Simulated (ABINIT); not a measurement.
## Ce: optical-spectrum calculation (part 3 of 3)

Continued. System: Ce (Fm-3m, 1 atom in the cell). Method: Kohn-Sham DFT of a periodic cell, PBE, PseudoDojo NC SR PBE v0.4 lanthanides 3+ (4f in core; v0.4.1 standard for the other elements), spin-polarised (ABINIT 10.8.3); cutoff 653.07 eV, 10×10×10 k-mesh, Gaussian smearing of 0.2 eV, collinear spins. The structure derives from an entry of the Crystallography Open Database. The geometry was changed: volume scaled by 0.92.

Geometry of the input (Å; fractional positions):
```
0.0000  2.5099  2.5099
2.5099  0.0000  2.5099
2.5099  2.5099  0.0000
Ce 0.0000  0.0000  0.0000
```

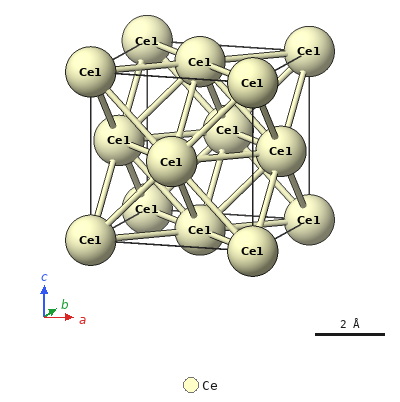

*The structure (ball-and-stick view of the cell 4 times as large as that of the calculation, set on its symmetry axes, seen slightly off an axis; atoms are numbered from 1 in the order of the input).*

### Output, continued
```
 getcut: wavevector=  0.0000  0.0000  0.0000  ngfft=  30  30  30
         ecut(hartree)=     24.000   => boxcut(ratio)=   2.03034

--- Pseudopotential description ------------------------------------------------
- pspini: atom type   1  psp file is ./Ce.upf
  58.00000  11.00000  180302                  znucl, zion, pspdat
12 -101130 3 -1 1804                          pspcod,pspxc,lmax,lloc,mmax
     nproj     2     2     2     1

   4.05450979E+02                                ecore*ucvol(ha*bohr**3)
--------------------------------------------------------------------------------

================================================================================

--- !BeginCycle
iteration_state: {dtset: 1, }
solver: {iscf: 7, nstep: 80, nline: 4, wfoptalg: 0, }
tolerances: {tolvrs: 1.00E-12, }
...

     iter   Etot(hartree)      deltaE(h)  residm     vres2   difmagsph maxmagsph
 ETOT  1  -35.718097872236    -3.572E+01 4.925E-02 8.684E+00 7.787E-02 7.787E-02
 ETOT  2  -35.729101068549    -1.100E-02 3.229E-03 2.894E-01 4.446E-02 3.341E-02
 ETOT  3  -35.729218414427    -1.173E-04 1.172E-03 5.234E-02 1.866E-02 1.474E-02
 ETOT  4  -35.729251364249    -3.295E-05 5.161E-04 1.029E-02 1.368E-02 1.066E-03
 ETOT  5  -35.729253533967    -2.170E-06 2.109E-04 4.824E-04 1.449E-03 3.830E-04
 ETOT  6  -35.729253600053    -6.609E-08 1.407E-04 2.209E-05 3.870E-04 3.993E-06
 ETOT  7  -35.729253603545    -3.492E-09 4.727E-05 3.380E-06 6.387E-06 2.394E-06
 ETOT  8  -35.729253604218    -6.734E-10 4.437E-05 2.205E-07 2.700E-06 3.069E-07
 ETOT  9  -35.729253604265    -4.680E-11 3.017E-05 1.702E-09 9.221E-07 6.152E-07
 ETOT 10  -35.729253604265     7.105E-15 2.197E-05 2.225E-11 5.469E-07 6.829E-08
 ETOT 11  -35.729253604265     9.948E-14 1.876E-05 8.027E-13 5.397E-08 1.432E-08

 At SCF step   11       vres2   =  8.03E-13 < tolvrs=  1.00E-12 =>converged.

 Cartesian components of stress tensor (hartree/bohr^3)
  sigma(1 1)= -2.42099363E-04  sigma(3 2)=  0.00000000E+00
  sigma(2 2)= -2.42099363E-04  sigma(3 1)=  0.00000000E+00
  sigma(3 3)= -2.42099363E-04  sigma(2 1)=  0.00000000E+00

--- !ResultsGS
iteration_state: {dtset: 1, }
comment   : Summary of ground state results
lattice_vectors:
- [  0.0000000,   4.7429532,   4.7429532, ]
- [  4.7429532,   0.0000000,   4.7429532, ]
- [  4.7429532,   4.7429532,   0.0000000, ]
lattice_lengths: [   6.70755,    6.70755,    6.70755, ]
lattice_angles: [ 60.000,  60.000,  60.000, ] # degrees, (23, 13, 12)
lattice_volume:   2.1339120E+02
convergence: {deltae:  9.948E-14, res2:  8.027E-13, residm:  1.876E-05, diffor: null, }
etotal    :  -3.57292536E+01
entropy   :   0.00000000E+00
fermie    :   3.06074544E-01
cartesian_stress_tensor: # hartree/bohr^3
- [ -2.42099363E-04,   0.00000000E+00,   0.00000000E+00, ]
- [  0.00000000E+00,  -2.42099363E-04,   0.00000000E+00, ]
- [  0.00000000E+00,   0.00000000E+00,  -2.42099363E-04, ]
pressure_GPa:   7.1228E+00
xred      :
- [  0.0000E+00,   0.0000E+00,   0.0000E+00, Ce]
cartesian_forces: # hartree/bohr
- [ -0.00000000E+00,  -0.00000000E+00,  -0.00000000E+00, ]
force_length_stats: {min:   0.00000000E+00, max:   0.00000000E+00, mean:   0.00000000E+00, }
...

 Integrated electronic and magnetization densities in atomic spheres:
 ------------------------------------------------------------------------------------------------------------
 Radius=ratsph(iatom), smearing ratsm=  0.0000. Diff(up-dn)=approximate z local magnetic moment.
    Atom    Radius    up_density   dn_density  Total(up+dn)  Diff(up-dn)
    1 Ce   2.00000     3.125635     3.125635      6.251270    -0.000000
 ------------------------------------------------------------------------------------------------------------
  Sum:                 3.125635     3.125635      6.251270    -0.000000
 Total magnetization (from the atomic spheres):               -0.000000
 Total magnetization (exact up - dn):                          0.000000

================================================================================

 ----iterations are completed or convergence reached----

 Mean square residual over all n,k,spin=   21.471E-09; max=  18.756E-06
 reduced coordinates (array xred) for    1 atoms
       0.000000000000      0.000000000000      0.000000000000
 rms dE/dt=  0.0000E+00; max dE/dt=  0.0000E+00; dE/dt below (all hartree)
    1       0.000000000000      0.000000000000      0.000000000000

 cartesian coordinates (angstrom) at end:
    1      0.00000000000000     0.00000000000000     0.00000000000000

 cartesian forces (hartree/bohr) at end:
    1     -0.00000000000000    -0.00000000000000    -0.00000000000000
 frms,max,avg= 0.0000000E+00 0.0000000E+00   0.000E+00  0.000E+00  0.000E+00 h/b

 cartesian forces (eV/Angstrom) at end:
    1     -0.00000000000000    -0.00000000000000    -0.00000000000000
 frms,max,avg= 0.0000000E+00 0.0000000E+00   0.000E+00  0.000E+00  0.000E+00 e/A
 length scales=  6.707548689693  6.707548689693  6.707548689693 bohr
              =  3.549481905200  3.549481905200  3.549481905200 angstroms
 Fermi (or HOMO) energy (hartree) =   0.30607   Average Vxc (hartree)=  -0.38422
 Magnetization (Bohr magneton)=  2.59614739E-08
 Total spin up =  5.50000001E+00   Total spin down =  5.49999999E+00
 Eigenvalues (hartree) for nkpt= 110  k points, SPIN UP:
 kpt#   1, nband= 13, wtk=  0.00600, kpt= -0.0500 -0.1000  0.0000 (reduced coord)
  -0.96908   -0.30852   -0.30397   -0.30353    0.18914    0.34629    0.36487    0.36532
   0.44582    0.46300    0.64535    0.73164    0.77562
      occupation numbers for kpt#   1
   1.00000    1.00000    1.00000    1.00000    1.00000    0.00000    0.00000    0.00000
   0.00000    0.00000    0.00000    0.00000    0.00000
 prteigrs : prtvol=0 or 1, do not print more k-points.

 Eigenvalues (hartree) for nkpt= 110  k points, SPIN DOWN:
 kpt#   1, nband= 13, wtk=  0.00600, kpt= -0.0500 -0.1000  0.0000 (reduced coord)
  -0.96908   -0.30852   -0.30397   -0.30353    0.18914    0.34629    0.36487    0.36532
   0.44582    0.46300    0.64535    0.73164    0.77562
      occupation numbers for kpt#   1
   1.00000    1.00000    1.00000    1.00000    1.00000    0.00000    0.00000    0.00000
   0.00000    0.00000    0.00000    0.00000    0.00000
 prteigrs : prtvol=0 or 1, do not print more k-points.

--- !EnergyTerms
iteration_state     : {dtset: 1, }
comment             : Components of total free energy in Hartree
kinetic             :  8.46225991887118E+00
hartree             :  3.39795130044144E+00
xc                  : -8.17456867539065E+00
Ewald energy        : -2.92417135389581E+01
psp_core            :  1.90003608590233E+00
local_psp           : -1.44788339232932E+01
non_local_psp       :  2.40667135281512E+00
internal            : -3.57281974796119E+01
'-kT*entropy'       : -1.05612465314339E-03
total_energy        : -3.57292536042651E+01
total_energy_eV     : -9.72242520106265E+02
band_energy         : -3.11499518989759E+00
...

 Cartesian components of stress tensor (hartree/bohr^3)
  sigma(1 1)= -2.42099363E-04  sigma(3 2)=  0.00000000E+00
  sigma(2 2)= -2.42099363E-04  sigma(3 1)=  0.00000000E+00
  sigma(3 3)= -2.42099363E-04  sigma(2 1)=  0.00000000E+00

-Cartesian components of stress tensor (GPa)         [Pressure=  7.1228E+00 GPa]
- sigma(1 1)= -7.12280916E+00  sigma(3 2)=  0.00000000E+00
- sigma(2 2)= -7.12280916E+00  sigma(3 1)=  0.00000000E+00
- sigma(3 3)= -7.12280916E+00  sigma(2 1)=  0.00000000E+00

================================================================================
== DATASET  2 ==================================================================

--- !DatasetInfo
iteration_state: {dtset: 2, }
dimensions: {natom: 1, nkpt: 110, mband: 16, nsppol: 2, nspinor: 1, nspden: 2, mpw: 1239, }
cutoff_energies: {ecut:  24.0, pawecutdg:  -1.0, }
electrons: {nelect:   1.10000000E+01, charge:   0.00000000E+00, occopt:   7.00000000E+00, tsmear:   7.34986000E-03, }
meta: {optdriver: 0, ionmov: 0, optcell: 0, iscf: -3, paral_kgb: 0, }
...

 mkfilename : getden/=0, take file _DEN from output of DATASET   1.

 Exchange-correlation functional for the present dataset will be:
  GGA: Perdew-Burke-Ernzerhof functional - ixc=11
  J.P.Perdew, K.Burke, M.Ernzerhof, PRL 77, 3865 (1996)

 Real(R)+Recip(G) space primitive vectors, cartesian coordinates (Bohr,Bohr^-1):
 R(1)=  0.0000000  4.7429532  4.7429532  G(1)= -0.1054196  0.1054196  0.1054196
 R(2)=  4.7429532  0.0000000  4.7429532  G(2)=  0.1054196 -0.1054196  0.1054196
 R(3)=  4.7429532  4.7429532  0.0000000  G(3)=  0.1054196  0.1054196 -0.1054196
 Unit cell volume ucvol=  2.1339120E+02 bohr^3
 Angles (23,13,12)=  6.00000000E+01  6.00000000E+01  6.00000000E+01 degrees

 getcut: wavevector=  0.0000  0.0000  0.0000  ngfft=  30  30  30
         ecut(hartree)=     24.000   => boxcut(ratio)=   2.03034
--------------------------------------------------------------------------------

================================================================================

--- !BeginCycle
iteration_state: {dtset: 2, }
solver: {iscf: -3, nstep: 120, nline: 4, wfoptalg: 0, }
tolerances: {tolwfr: 1.00E-12, }
...

     iter   Etot(hartree)      deltaE(h)  residm     vres2   difmagsph maxmagsph

 SPIN UP channel
 Non-SCF case, kpt    1 ( -0.05000 -0.10000  0.00000), residuals and eigenvalues=
  7.07E-14  8.14E-13  4.14E-13  6.44E-13  7.94E-13  1.21E-13  8.22E-13  1.60E-13
  2.50E-13  1.88E-13  9.69E-14  2.52E-13  8.94E-13  1.10E-12  2.19E-10  4.90E-05
 -9.6908E-01 -3.0852E-01 -3.0397E-01 -3.0353E-01  1.8914E-01  3.4629E-01
  3.6487E-01  3.6532E-01  4.4582E-01  4.6300E-01  6.4535E-01  7.3164E-01
  7.7562E-01  7.8273E-01  8.9394E-01  1.1602E+00
 prteigrs : prtvol=0 or 1, do not print more k-points.

 SPIN DOWN channel
 Non-SCF case, kpt    1 ( -0.05000 -0.10000  0.00000), residuals and eigenvalues=
  7.07E-14  8.14E-13  4.14E-13  6.44E-13  7.94E-13  1.21E-13  8.22E-13  1.60E-13
  2.50E-13  1.88E-13  9.69E-14  2.52E-13  8.94E-13  1.10E-12  2.19E-10  4.90E-05
 -9.6908E-01 -3.0852E-01 -3.0397E-01 -3.0353E-01  1.8914E-01  3.4629E-01
  3.6487E-01  3.6532E-01  4.4582E-01  4.6300E-01  6.4535E-01  7.3164E-01
  7.7562E-01  7.8273E-01  8.9394E-01  1.1602E+00
 prteigrs : prtvol=0 or 1, do not print more k-points.

--- !ResultsGS
iteration_state: {dtset: 2, }
comment   : Summary of ground state results
lattice_vectors:
- [  0.0000000,   4.7429532,   4.7429532, ]
- [  4.7429532,   0.0000000,   4.7429532, ]
- [  4.7429532,   4.7429532,   0.0000000, ]
lattice_lengths: [   6.70755,    6.70755,    6.70755, ]
lattice_angles: [ 60.000,  60.000,  60.000, ] # degrees, (23, 13, 12)
lattice_volume:   2.1339120E+02
convergence: {deltae:  0.000E+00, res2:  0.000E+00, residm:  9.969E-13, diffor:  0.000E+00, }
etotal    :  -3.57292536E+01
entropy   :   0.00000000E+00
fermie    :   3.06074544E-01
cartesian_stress_tensor: null
pressure_GPa: null
xred      :
- [  0.0000E+00,   0.0000E+00,   0.0000E+00, Ce]
cartesian_forces: null
force_length_stats: {min: null, max: null, mean: null, }
...

 Integrated electronic and magnetization densities in atomic spheres:
 ------------------------------------------------------------------------------------------------------------
 Radius=ratsph(iatom), smearing ratsm=  0.0000. Diff(up-dn)=approximate z local magnetic moment.
    Atom    Radius    up_density   dn_density  Total(up+dn)  Diff(up-dn)
    1 Ce   2.00000     3.125635     3.125635      6.251270     0.000000
 ------------------------------------------------------------------------------------------------------------
  Sum:                 3.125635     3.125635      6.251270     0.000000
 Total magnetization (from the atomic spheres):                0.000000
 Total magnetization (exact up - dn):                          0.000000

================================================================================

 ----iterations are completed or convergence reached----

 Mean square residual over all n,k,spin=   37.399E-14; max=  99.687E-14
 reduced coordinates (array xred) for    1 atoms
       0.000000000000      0.000000000000      0.000000000000

 cartesian coordinates (angstrom) at end:
    1      0.00000000000000     0.00000000000000     0.00000000000000
 length scales=  6.707548689693  6.707548689693  6.707548689693 bohr
              =  3.549481905200  3.549481905200  3.549481905200 angstroms
 Eigenvalues (hartree) for nkpt= 110  k points, SPIN UP:
 kpt#   1, nband= 16, wtk=  0.00600, kpt= -0.0500 -0.1000  0.0000 (reduced coord)
  -0.96908   -0.30852   -0.30397   -0.30353    0.18914    0.34629    0.36487    0.36532
   0.44582    0.46300    0.64535    0.73164    0.77562    0.78273    0.89394    1.16015
      occupation numbers for kpt#   1
   1.00000    1.00000    1.00000    1.00000    1.00000    0.00000    0.00000    0.00000
   0.00000    0.00000    0.00000    0.00000    0.00000    0.00000    0.00000    0.00000
 prteigrs : prtvol=0 or 1, do not print more k-points.

 Eigenvalues (hartree) for nkpt= 110  k points, SPIN DOWN:
 kpt#   1, nband= 16, wtk=  0.00600, kpt= -0.0500 -0.1000  0.0000 (reduced coord)
  -0.96908   -0.30852   -0.30397   -0.30353    0.18914    0.34629    0.36487    0.36532
   0.44582    0.46300    0.64535    0.73164    0.77562    0.78273    0.89394    1.16015
      occupation numbers for kpt#   1
   1.00000    1.00000    1.00000    1.00000    1.00000    0.00000    0.00000    0.00000
   0.00000    0.00000    0.00000    0.00000    0.00000    0.00000    0.00000    0.00000
 prteigrs : prtvol=0 or 1, do not print more k-points.

--- !EnergyTerms
iteration_state     : {dtset: 2, }
comment             : Components of total free energy in Hartree
kinetic             :  8.46225993868710E+00
hartree             :  3.39795130044144E+00
xc                  : -8.17456867539065E+00
Ewald energy        : -2.92417135389581E+01
psp_core            :  1.90003608590233E+00
local_psp           : -1.44788339232932E+01
non_local_psp       :  2.40667135567521E+00
internal            : -3.57281974569359E+01
'-kT*entropy'       : -1.05612465046039E-03
total_energy        : -3.57292535815864E+01
...

--- !EnergyTermsDC
iteration_state     : {dtset: 2, }
comment             : '"Double-counting" decomposition of free energy'
band_energy         : -3.11499518646774E+00
Ewald energy        : -2.92417135389581E+01
psp_core            :  1.90003608590233E+00
xc_dc               : -5.27152484009028E+00
internal            : -3.57281974796138E+01
'-kT*entropy'       : -1.05612465046039E-03
total_energy_dc     : -3.57292536042643E+01
...

================================================================================
== DATASET  3 ==================================================================

--- !DatasetInfo
iteration_state: {dtset: 3, }
dimensions: {natom: 1, nkpt: 110, mband: 12, nsppol: 2, nspinor: 1, nspden: 2, mpw: 1239, }
cutoff_energies: {ecut:  24.0, pawecutdg:  -1.0, }
electrons: {nelect:   1.10000000E+01, charge:   0.00000000E+00, occopt:   7.00000000E+00, tsmear:   7.34986000E-03, }
meta: {optdriver: 8, wfk_task: 7, }
...

 mkfilename : getwfk/=0, take file _WFK from output of DATASET   2.

 Exchange-correlation functional for the present dataset will be:
  GGA: Perdew-Burke-Ernzerhof functional - ixc=11
  J.P.Perdew, K.Burke, M.Ernzerhof, PRL 77, 3865 (1996)

--------------------------------------------------------------------------------

 Computation of velocity matrix elements (DDK)

 Parameters extracted from the Abinit header:
    ecut:     24.0
    nkpt:    4000
    mband:   16
    nsppol:  2
    nspinor: 1
    useylm:  0
    inclvkb: 2
    bmin: 1, bmax: 16
    Computing diagonal and off-diagonal matrix elements
    Between band index bmin: 1, bmax: 16

== END DATASET(S) ==============================================================
================================================================================

 -outvars: echo values of variables after computation  --------
            acell      6.7075486897E+00  6.7075486897E+00  6.7075486897E+00 Bohr
           etotal1    -3.5729253604E+01
           etotal2    -3.5729253604E+01
           etotal3     0.0000000000E+00
            fcart1    -0.0000000000E+00 -0.0000000000E+00 -0.0000000000E+00
            fcart3     0.0000000000E+00  0.0000000000E+00  0.0000000000E+00
            rprim      0.0000000000E+00  7.0710678120E-01  7.0710678120E-01
                       7.0710678120E-01  0.0000000000E+00  7.0710678120E-01
                       7.0710678120E-01  7.0710678120E-01  0.0000000000E+00
           strten1    -2.4209936260E-04 -2.4209936260E-04 -2.4209936260E-04
                       0.0000000000E+00  0.0000000000E+00  0.0000000000E+00
           strten3     0.0000000000E+00  0.0000000000E+00  0.0000000000E+00
                       0.0000000000E+00  0.0000000000E+00  0.0000000000E+00
 Calculation completed.
```

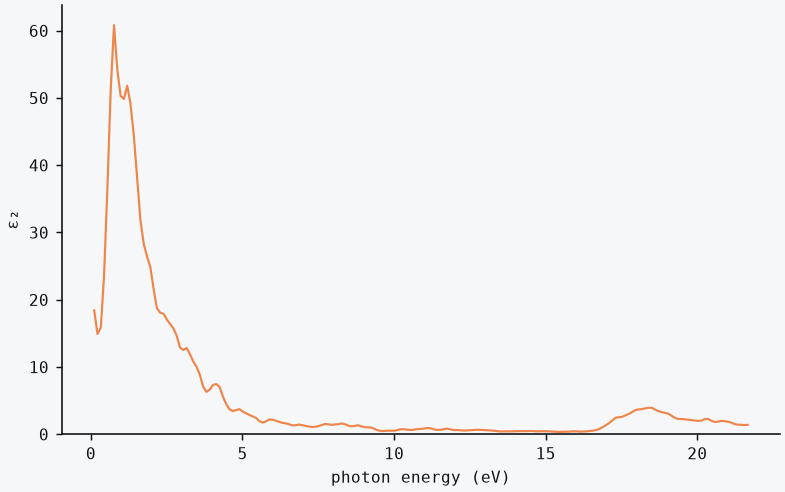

*Imaginary part of the dielectric function (first component that the program prints).*

The highest peak, 60.8, lies at 0.76 eV.

### Key numbers

```tsv
quantity	value
outcome	converged
space group (tolerance 0.01 Å)	Fm-3m (225)
electrons treated	11
free energy	−972.2425 eV
Fermi energy of the self-consistent step	8.329 eV
net moment of the cell	0.00 μB
pressure	7.12 GPa
largest force (length of the vector)	under 0.001 eV/Å
wall time	3.8 min
peak memory	2.7 GiB
```

Points of doubt noted for this run: no intraband term. The cell is under a pressure of 7.1 GPa at this level, so it is not at its volume of zero pressure.

Hardware: one thread of Arm Neoverse V2. The host was shared with other jobs.
